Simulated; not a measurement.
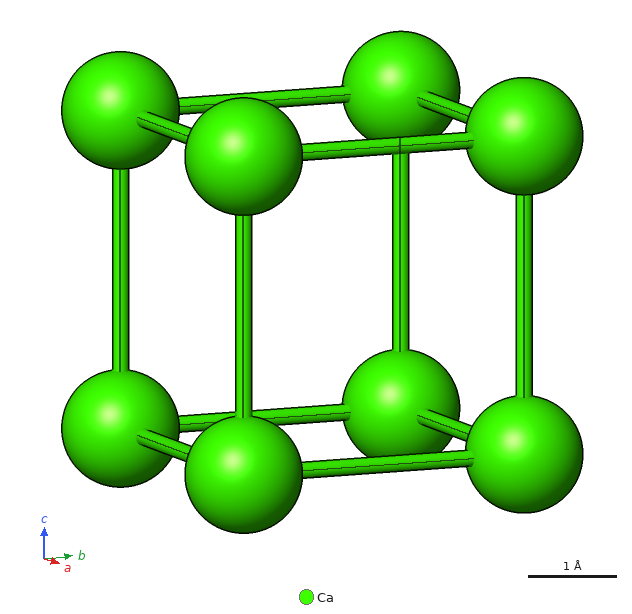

View slightly off an axis, drawn as a ball-and-stick model. One conventional unit cell is framed, with atoms on its boundary repeated.

Cell: a = 3.49 Å, b = 3.49 Å, c = 3.67 Å, α = 90.00°, β = 90.00°, γ = 90.00°.

Bonds shown: Ca–Ca up to 3.91 Å (cut-off distances).

### What is the cell content?

1 (calcium), counting shared atoms by their share.

### What is the Hermann-Mauguin symbol of the space group?

P4/mmm (No. 123), with Ca on 1a.

### What kind of network do the bonds form?

The bonds build a three-dimensional framework.

Starting structure: a structure listed in the Materials Project. The cell was then strained or its atoms displaced on purpose. A calculation with the program used it as input.

Run time: the LDA single point behind this took 8.9 s (wall time) on one thread (processor not recorded). The program was a development build.
